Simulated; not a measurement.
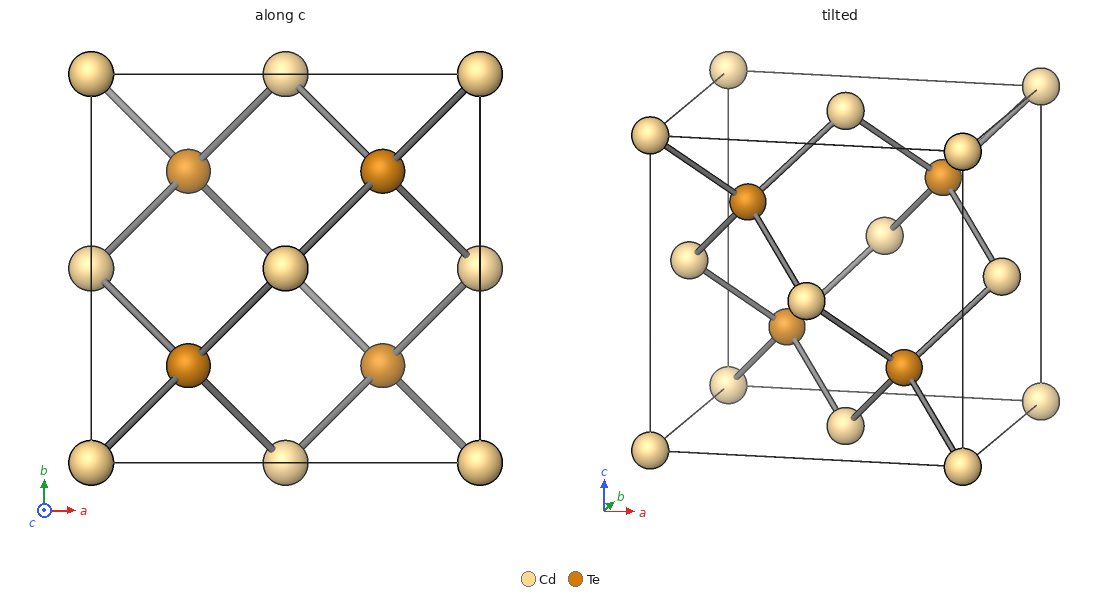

Ball-and-stick model, viewed along the c axis and slightly off an axis. The wireframe shows the conventional unit cell.

CdTe, space group F-43m (No. 216), a = 6.56 Å, b = 6.56 Å, c = 6.56 Å, α = 90.00°, β = 90.00°, γ = 90.00°.

The numbers come from DFT r2SCAN, scalar-relativistic, plane waves, PAW, using plane waves to 500 eV, k-points about 0.21 Å⁻¹ apart, Gaussian smearing of 0.02 eV, no spin polarisation.

Predict the gap.

A semiconductor at this level, with a gap of 1.17 eV, direct.

Origin of the cell: a structure as deposited in the Crystallography Open Database. Earlier steps of the study may have refined or changed the cell and positions. It went into a calculation with the program.
